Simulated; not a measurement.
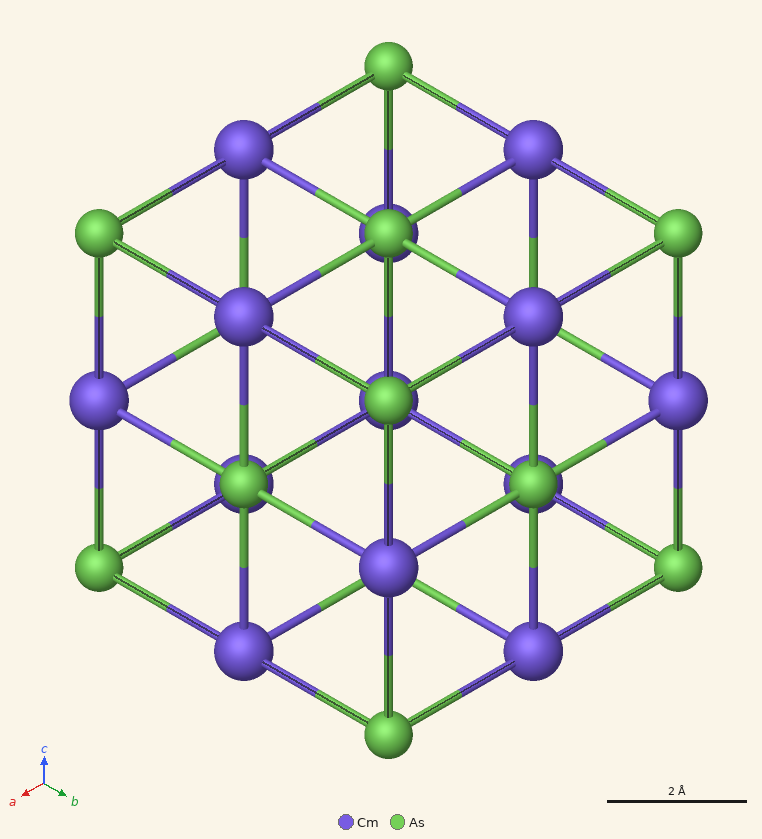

Shown here is a ball-and-stick view of the crystal, taken along [111]. Thin lines show the conventional unit cell, with boundary atoms drawn in all their periodic places.

Cell parameters: a = 5.924 Å, b = 5.924 Å, c = 5.924 Å, α = 90.00°, β = 90.00°, γ = 90.00°.

The composition is CmAs.

**To which lattice type does it belong?**

Face-centred cubic.

**Give the coordination environment of Cm.**

Each Cm has six As in an octahedral arrangement at about 3.0 Å.

**Describe the bonded network.**

The bonds build a three-dimensional framework.

Note that this is a structure as deposited in the Crystallography Open Database, scaled to 101.2 % of the listed volume, and that it hasn't been relaxed. It was the input of a calculation with the program.

The run behind this (4 atoms in its input) took 3.4 min of wall time on one thread (processor not recorded). The program was a development build.
